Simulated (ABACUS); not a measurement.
## Sc: geometry relaxation (part 3 of 3)

The same run, continued: Sc (P6₃/mmc, 2 atoms in the cell); Kohn-Sham DFT of a periodic cell, LDA, PseudoDojo NC SR 0.4.1 LDA stringent, no spin polarisation (ABACUS 3.10.1); cutoff 1074.85 eV, 7×7×4 k-mesh, fermi-dirac of 0.05 eV. The structure derives from an entry of the Crystallography Open Database.

Geometry of the input (Å; fractional positions):
```
3.3090  0.0000  0.0000
-1.6545  2.8657  0.0000
0.0000  0.0000  5.2733
Sc 0.6667  0.3333  0.7500
Sc 0.3333  0.6667  0.2500
```

The program's output, continued:
```
------------------------------------------------------------------------------------------
 TOTAL-FORCE (eV/Angstrom)
------------------------------------------------------------------------------------------
                       Sc1         0.0000000000         0.0000000000         0.0000000000
                       Sc2         0.0000000000         0.0000000000         0.0000000000
------------------------------------------------------------------------------------------

----------------------------------------------------------------
 TOTAL-STRESS (KBAR)
----------------------------------------------------------------
         2.4470176818         0.0000000000        -0.0000000000
         0.0000000000         2.4470176819         0.0000000000
         0.0000000000         0.0000000000        -3.3202433332
----------------------------------------------------------------
 TOTAL-PRESSURE: 0.524597 KBAR

 Largest gradient in force is 0.000000 eV/A.
 Threshold is 0.010000 eV/A.

 Largest gradient in stress is 3.320243 kbar.
 Threshold is 0.500000 kbar.

 Relaxation is not converged yet!
DIRECT COORDINATES
    atom                   x                   y                   z     mag                  vx                  vy                  vz
taud_Sc1            0.6666666667        0.3333333333        0.7500000000  0.0000        0.0000000000        0.0000000000        0.0000000000
taud_Sc2            0.3333333333        0.6666666667        0.2500000000  0.0000        0.0000000000        0.0000000000        0.0000000000

                          Volume (Bohr^3) = 304.265035
                             Volume (A^3) = 45.087373

 Lattice vectors: (Cartesian coordinate: in unit of a_0)
            +3.231253           +0.000000           +0.000000
            -1.615626           +2.798347           -0.000000
            -0.000000           -0.000000           +4.986352
 Reciprocal vectors: (Cartesian coordinate: in unit of 2 pi/a_0)
            +0.309477           +0.178677           +0.000000
            -0.000000           +0.357354           +0.000000
            -0.000000           +0.000000           +0.200547

 -------------------------------------------
 STEP OF RELAXATION : 5
 -------------------------------------------

[... set-up of the moved cell ...]

 PW ALGORITHM --------------- ION=   5  ELEC=   1--------------------------------
 Notice: Threshold on eigenvalues was too large.
 hsover_error=0.220000 > DRHO=0.000004
 Origin diag ethr = 0.010000
 New diag ethr = 0.000000

 Density error is 0.000000564625
                          Error Threshold = 0.000000017378
----------------------------------------------------------
     Energy           Rydberg                 eV
----------------------------------------------------------
 E_KohnSham     -193.4443674423      -2631.9456432213
 E_Harris       -193.4424825583      -2631.9199980581
 E_Fermi        0.7355099015         10.0071255959
----------------------------------------------------------

 PW ALGORITHM --------------- ION=   5  ELEC=   2--------------------------------

 Density error is 0.000000017679
                          Error Threshold = 0.000000002566
----------------------------------------------------------
     Energy           Rydberg                 eV
----------------------------------------------------------
 E_KohnSham     -193.4443675390      -2631.9456445370
 E_Harris       -193.4448485975      -2631.9521896727
 E_Fermi        0.7355347223         10.0074633006
----------------------------------------------------------

 PW ALGORITHM --------------- ION=   5  ELEC=   3--------------------------------

 Density error is 0.000000001765
                          Error Threshold = 0.000000000080
----------------------------------------------------------
     Energy           Rydberg                 eV
----------------------------------------------------------
 E_KohnSham     -193.4443675476      -2631.9456446541
 E_KS(sigma->0) -193.4434711547      -2631.9334486031
 E_Harris       -193.4441388578      -2631.9425331696
 E_band         -22.9819570095       -312.6855665207
 E_one_elec     -70.7712999677       -962.8929344277
 E_Hartree      40.2837612769        548.0886902380
 E_xc           -32.0859362734       -436.5515589830
 E_Ewald        -130.8690997977      -1780.5654493792
 E_entropy(-TS) -0.0017927858        -0.0243921022
 E_descf        0.0000000000         0.0000000000
 E_exx          0.0000000000         0.0000000000
 E_Fermi        0.7355279845         10.0073716273
----------------------------------------------------------

 charge density convergence is achieved
 final etot is -2631.94564465415 eV
 EFERMI = 10.00737162725 eV

 STATE ENERGY(eV) AND OCCUPATIONS    NSPIN == 1
[... levels at 6 further k points ...]

------------------------------------------------------------------------------------------
 TOTAL-FORCE (eV/Angstrom)
------------------------------------------------------------------------------------------
                       Sc1         0.0000000000         0.0000000000         0.0000000000
                       Sc2         0.0000000000         0.0000000000         0.0000000000
------------------------------------------------------------------------------------------

----------------------------------------------------------------
 TOTAL-STRESS (KBAR)
----------------------------------------------------------------
         0.2706171692        -0.0000000000         0.0000000000
         0.0000000000         0.2706171692        -0.0000000000
         0.0000000000        -0.0000000000        -0.5094893167
----------------------------------------------------------------
 TOTAL-PRESSURE: 0.010582 KBAR

 Largest gradient in force is 0.000000 eV/A.
 Threshold is 0.010000 eV/A.

 Largest gradient in stress is 0.509489 kbar.
 Threshold is 0.500000 kbar.

 Relaxation is not converged yet!
DIRECT COORDINATES
    atom                   x                   y                   z     mag                  vx                  vy                  vz
taud_Sc1            0.6666666667        0.3333333333        0.7500000000  0.0000        0.0000000000        0.0000000000        0.0000000000
taud_Sc2            0.3333333333        0.6666666667        0.2500000000  0.0000        0.0000000000        0.0000000000        0.0000000000

                          Volume (Bohr^3) = 304.251961
                             Volume (A^3) = 45.085435

 Lattice vectors: (Cartesian coordinate: in unit of a_0)
            +3.231249           +0.000000           +0.000000
            -1.615624           +2.798344           -0.000000
            -0.000000           -0.000000           +4.986150
 Reciprocal vectors: (Cartesian coordinate: in unit of 2 pi/a_0)
            +0.309478           +0.178677           +0.000000
            -0.000000           +0.357354           +0.000000
            -0.000000           +0.000000           +0.200556

 -------------------------------------------
 STEP OF RELAXATION : 6
 -------------------------------------------

[... set-up of the moved cell ...]

 PW ALGORITHM --------------- ION=   6  ELEC=   1--------------------------------
 Notice: Threshold on eigenvalues was too large.
 hsover_error=0.220000 > DRHO=0.000001
 Origin diag ethr = 0.010000
 New diag ethr = 0.000000

 Density error is 0.000000843022
                          Error Threshold = 0.000000003791
----------------------------------------------------------
     Energy           Rydberg                 eV
----------------------------------------------------------
 E_KohnSham     -193.4443675438      -2631.9456446026
 E_Harris       -193.4444762726      -2631.9471239328
 E_Fermi        0.7355779398         10.0080513037
----------------------------------------------------------

 PW ALGORITHM --------------- ION=   6  ELEC=   2--------------------------------

 Density error is 0.000000060849
                          Error Threshold = 0.000000003832
----------------------------------------------------------
     Energy           Rydberg                 eV
----------------------------------------------------------
 E_KohnSham     -193.4443675844      -2631.9456451546
 E_Harris       -193.4444618437      -2631.9469276181
 E_Fermi        0.7355710022         10.0079569137
----------------------------------------------------------

 PW ALGORITHM --------------- ION=   6  ELEC=   3--------------------------------

 Density error is 0.000000001520
                          Error Threshold = 0.000000000277
----------------------------------------------------------
     Energy           Rydberg                 eV
----------------------------------------------------------
 E_KohnSham     -193.4443675885      -2631.9456452099
 E_KS(sigma->0) -193.4434712726      -2631.9334502072
 E_Harris       -193.4442929392      -2631.9446295547
 E_band         -22.9809033432       -312.6712306543
 E_one_elec     -70.7685460684       -962.8554657051
 E_Hartree      40.2828517303        548.0763152206
 E_xc           -32.0859818648       -436.5521792855
 E_Ewald        -130.8708987539      -1780.5899254344
 E_entropy(-TS) -0.0017926317        -0.0243900055
 E_descf        0.0000000000         0.0000000000
 E_exx          0.0000000000         0.0000000000
 E_Fermi        0.7355674823         10.0079090226
----------------------------------------------------------

 charge density convergence is achieved
 final etot is -2631.94564520994 eV
 EFERMI = 10.00790902260 eV

 STATE ENERGY(eV) AND OCCUPATIONS    NSPIN == 1
 1/6 kpoint (Cartesian) = 0.00000 0.00000 0.00000 (4007 pws)
       1     -38.683166       0.010204
       2     -38.570682       0.010204
       3     -17.878860       0.010204
       4     -17.410052       0.010204
       5     -17.410052       0.010204
       6     -17.315003       0.010204
       7     -17.315003       0.010204
       8     -17.262907       0.010204
       9       4.783259       0.010204
      10       8.253642       0.010204
      11      11.013742       0.000000
      12      11.640737       0.000000
      13      11.640737       0.000000
      14      12.009833       0.000000
      15      12.162605       0.000000

 2/6 kpoint (Cartesian) = -0.04421 0.02553 0.00000 (3995 pws)
       1     -38.669233       0.061224
       2     -38.566613       0.061224
       3     -17.842470       0.061224
       4     -17.476383       0.061224
       5     -17.433105       0.061224
       6     -17.384063       0.061224
       7     -17.322950       0.061224
       8     -17.281010       0.061224
       9       5.253410       0.061224
      10       8.623664       0.061224
      11      10.520255       0.000002
      12      11.018801       0.000000
      13      11.886168       0.000000
      14      11.994553       0.000000
      15      12.138343       0.000000

 3/6 kpoint (Cartesian) = -0.08842 0.05105 0.00000 (3991 pws)
       1     -38.635548       0.061224
       2     -38.559705       0.061224
       3     -17.748063       0.061224
       4     -17.628126       0.061224
       5     -17.531308       0.061224
       6     -17.481630       0.061224
       7     -17.343678       0.061224
       8     -17.334138       0.061224
       9       6.502615       0.061224
      10       9.224884       0.061224
      11       9.748021       0.060888
      12      10.236439       0.000627
      13      11.602418       0.000000
      14      11.681872       0.000000
      15      11.745456       0.000000

 4/6 kpoint (Cartesian) = -0.13263 0.07658 0.00000 (4008 pws)
       1     -38.603118       0.061224
       2     -38.559434       0.061224
       3     -17.751549       0.061224
       4     -17.642999       0.061224
       5     -17.642694       0.061224
       6     -17.518478       0.061224
       7     -17.405906       0.061224
       8     -17.361972       0.061224
       9       7.969431       0.061224
      10       9.013897       0.061224
      11       9.282838       0.061224
      12       9.825220       0.059679
      13      11.377008       0.000000
      14      11.488603       0.000000
      15      11.967579       0.000000

 5/6 kpoint (Cartesian) = -0.04421 0.07658 0.00000 (3999 pws)
       1     -38.645351       0.061224
       2     -38.561187       0.061224
       3     -17.776715       0.061224
       4     -17.557965       0.061224
       5     -17.535594       0.061224
       6     -17.435553       0.061224
       7     -17.354624       0.061224
       8     -17.316962       0.061224
       9       6.121657       0.061224
      10       9.176378       0.061224
      11       9.965323       0.042914
      12      10.357309       0.000056
      13      11.582277       0.000000
      14      11.606917       0.000000
      15      12.038707       0.000000

 6/6 kpoint (Cartesian) = -0.08842 0.10210 0.00000 (4000 pws)
       1     -38.611304       0.122449
       2     -38.558546       0.122449
       3     -17.688398       0.122449
       4     -17.671818       0.122449
       5     -17.618137       0.122449
       6     -17.512671       0.122449
       7     -17.393363       0.122449
       8     -17.384490       0.122449
       9       7.547875       0.122449
      10       9.403978       0.122448
      11       9.466193       0.122447
      12       9.821795       0.119558
      13      11.222622       0.000000
      14      11.650281       0.000000
      15      11.761877       0.000000

------------------------------------------------------------------------------------------
 TOTAL-FORCE (eV/Angstrom)
------------------------------------------------------------------------------------------
                       Sc1         0.0000000000         0.0000000000         0.0000000000
                       Sc2         0.0000000000         0.0000000000         0.0000000000
------------------------------------------------------------------------------------------

----------------------------------------------------------------
 TOTAL-STRESS (KBAR)
----------------------------------------------------------------
         0.2352392242         0.0000000000         0.0000000000
         0.0000000000         0.2352392242        -0.0000000000
         0.0000000000         0.0000000000        -0.4497032265
----------------------------------------------------------------
 TOTAL-PRESSURE: 0.006925 KBAR

 Largest gradient in force is 0.000000 eV/A.
 Threshold is 0.010000 eV/A.

 Largest gradient in stress is 0.449703 kbar.
 Threshold is 0.500000 kbar.

 Relaxation is converged!

 --------------------------------------------
 !FINAL_ETOT_IS -2631.9456452099416310 eV
 --------------------------------------------
```

Trajectory as extended XYZ (Å, eV, eV/Å), 6 frames, from step=0 to step=5:
```
2
Lattice="3.3090 0.0000 0.0000 -1.6545 2.8657 0.0000 0.0000 0.0000 5.2733" Properties=species:S:1:pos:R:3:forces:R:3 step=0 energy=-2631.84819 pressure_GPa=-5.44
Sc    1.6545    0.9552    3.9550    0.0000   0.0000   0.0000
Sc    0.0000    1.9105    1.3183    0.0000   0.0000   0.0000
2
Lattice="3.1889 -0.0000 0.0000 -1.5944 2.7617 -0.0000 0.0000 0.0000 4.9847" Properties=species:S:1:pos:R:3:forces:R:3 step=1 energy=-2631.93752 pressure_GPa=1.80
Sc    1.5944    0.9206    3.7385    0.0000   0.0000   0.0000
Sc    0.0000    1.8411    1.2462    0.0000   0.0000   0.0000
2
Lattice="3.2113 -0.0000 0.0000 -1.6057 2.7811 -0.0000 0.0000 0.0000 5.0387" Properties=species:S:1:pos:R:3:forces:R:3 step=2 energy=-2631.94321 pressure_GPa=0.16
Sc    1.6057    0.9270    3.7790    0.0000   0.0000   0.0000
Sc    0.0000    1.8541    1.2597    0.0000   0.0000   0.0000
2
Lattice="3.2238 -0.0000 -0.0000 -1.6119 2.7919 -0.0000 -0.0000 -0.0000 5.0060" Properties=species:S:1:pos:R:3:forces:R:3 step=3 energy=-2631.94526 pressure_GPa=0.05
Sc    1.6119    0.9306    3.7545    0.0000   0.0000   0.0000
Sc    0.0000    1.8613    1.2515    0.0000   0.0000   0.0000
2
Lattice="3.2313 0.0000 0.0000 -1.6156 2.7983 -0.0000 -0.0000 -0.0000 4.9864" Properties=species:S:1:pos:R:3:forces:R:3 step=4 energy=-2631.94564 pressure_GPa=0.00
Sc    1.6156    0.9328    3.7398    0.0000   0.0000   0.0000
Sc    0.0000    1.8656    1.2466    0.0000   0.0000   0.0000
2
Lattice="3.2312 0.0000 0.0000 -1.6156 2.7983 -0.0000 -0.0000 -0.0000 4.9862" Properties=species:S:1:pos:R:3:forces:R:3 step=5 energy=-2631.94565 pressure_GPa=0.00
Sc    1.6156    0.9328    3.7396    0.0000   0.0000   0.0000
Sc    0.0000    1.8656    1.2465    0.0000   0.0000   0.0000
```

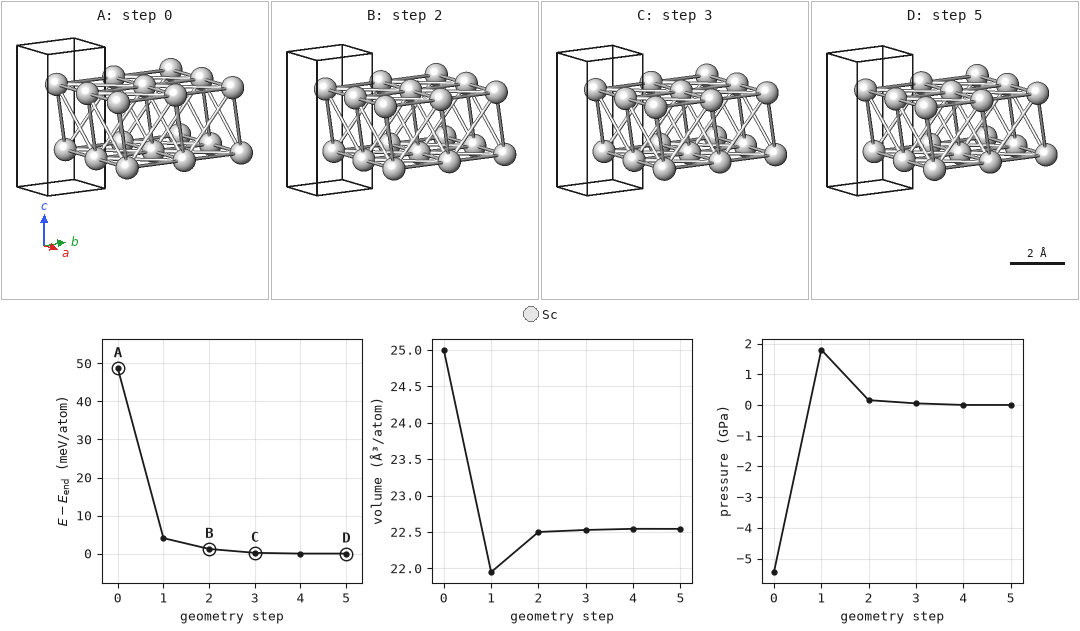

Fig. 1: Frames of the relaxation (ball-and-stick view of the cell of the calculation, repeated 3 × 3 × 1, seen slightly off an axis) above the curves, on which the letters mark them (steps are counted from 0).

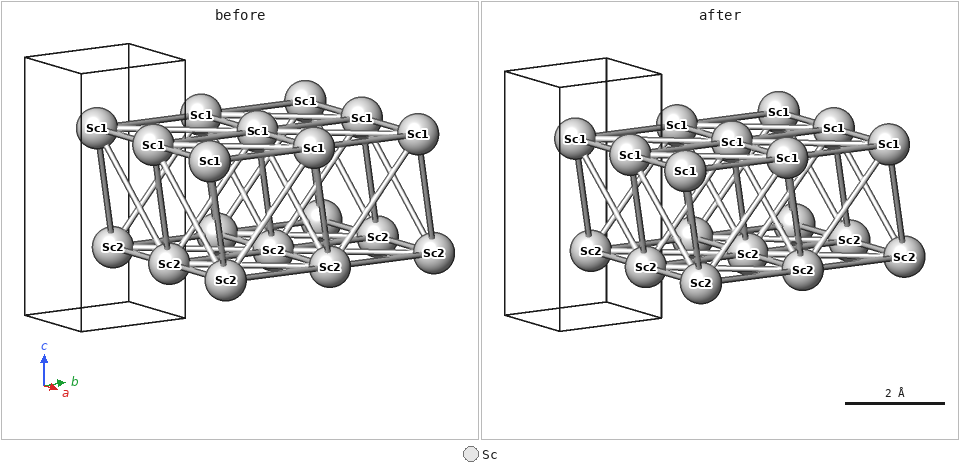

Fig. 2: Before (left) and after (right) the relaxation, at one scale (ball-and-stick view of the cell of the calculation, repeated 3 × 3 × 1, seen slightly off an axis). Over 5 geometry steps the energy falls by 48.7 meV per atom. All forces vanish by symmetry, so only the cell relaxes. Pressure: −5.44 GPa at the start and 0.00 GPa at the end. The atoms keep their places relative to the cell (all moves are under 0.005 Å). The volume changes by −9.8 %, with a = b 3.309 → 3.231 Å (−2.3 %), c 5.273 → 4.986 Å (−5.4 %). Distances before and after: Sc1–Sc2 3.256 → 3.114 Å, Sc1–Sc1 3.309 → 3.231 Å. The space group stays P6_3/mmc (No. 194). (Atoms are counted from 1 in the order of the input.)

Summary:

| quantity | value |
| --- | --- |
| outcome | converged |
| space group (tolerance 0.01 Å) | P6₃/mmc (194) |
| electrons treated | 22 |
| free energy | −2631.9456 eV |
| Fermi energy | 10.008 eV |
| gap on the k-point mesh | none (metallic) |
| pressure | 0.00 GPa |
| final volume | 45.09 Å³ |
| largest force (length of the vector) at the end | under 0.001 eV/Å |
| final cell | a = 3.231 Å, b = 3.231 Å, c = 4.986 Å, α = 90.00°, β = 90.00°, γ = 120.00° |
| wall time | 24 s (CPU time 96 s) |
| peak memory | 0.36 GiB |

Hardware used: 4 MPI ranks of Intel Xeon Platinum 8488C (Sapphire Rapids). The host was shared with other jobs.
